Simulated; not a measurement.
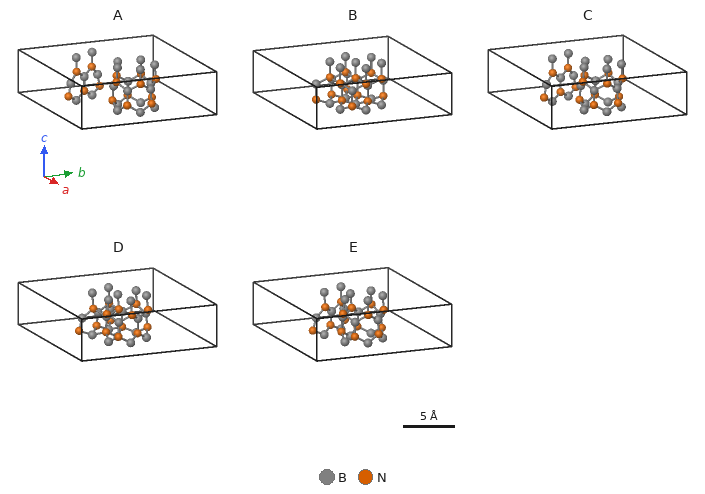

5 geometries from one relaxation of a wire of composition BN, in shuffled order. A ball-and-stick model of the cell of the calculation, with the vacuum cut short, seen slightly off an axis.

Case: wire along [0 0 1], 30 atoms a period.

Theory: DFT PBE, scalar-relativistic, plane waves, PAW. (plane-wave cutoff 420 eV; k-point mesh 1 × 1 × 8; occupations gaussian; smearing width 0.05 eV; collinear spin; cell relaxed at fixed a, b, alpha, beta, gamma; force threshold 0.02 eV/Å; at most 45 steps)

**Put them in the order of the run, from the start to the converged end.**

B, D, E, C, A. They are steps 0, 5, 9, 14, 25, at +18.573 eV per cell of the calculation, +6.068 eV per cell of the calculation, +3.707 eV per cell of the calculation, +0.212 eV per cell of the calculation relative to the last. Over 23 accepted moves (25 points after the start) the energy falls by 18.573 eV per cell of the calculation. Largest force component: 6.2 eV/Å at the start, 0.0037 eV/Å at the end. At 2 points the geometry stayed and the basis and grid were re-selected for the new cell (energy shift of 29.9 meV per cell of the calculation at most each time). An N atom moves most relative to the structure's centre: 2.30 Å. By element the largest moves are N 2.30 Å, B 2.26 Å. Along the periodic axis the drawn cell goes c 4.225 → 4.332 Å (+2.5 %). Near-neighbour distances that change, for instance: B–N 1.567 → 4.548 Å, B–N 1.567 → 4.430 Å, B–N 1.567 → 4.410 Å, B–N 1.567 → 4.222 Å. Near contacts open, among them: B–N (1.57 → 4.21 Å), B–N (1.57 → 4.22 Å), B–N (1.57 → 4.41 Å), B–N (1.57 → 4.43 Å). Among the angles between lasting bonds that change: N–B–N 109.8° → 151.7°, B–N–B 109.8° → 132.8°, N–B–N 109.2° → 125.2°. The program noted that the starting moments weren't kept. The run took 47 min on 4 threads of Intel(R) Xeon(R) Processor @ 2.50GHz (Skylake/Cascade Lake), on a shared host, peak memory 2.7 GiB.
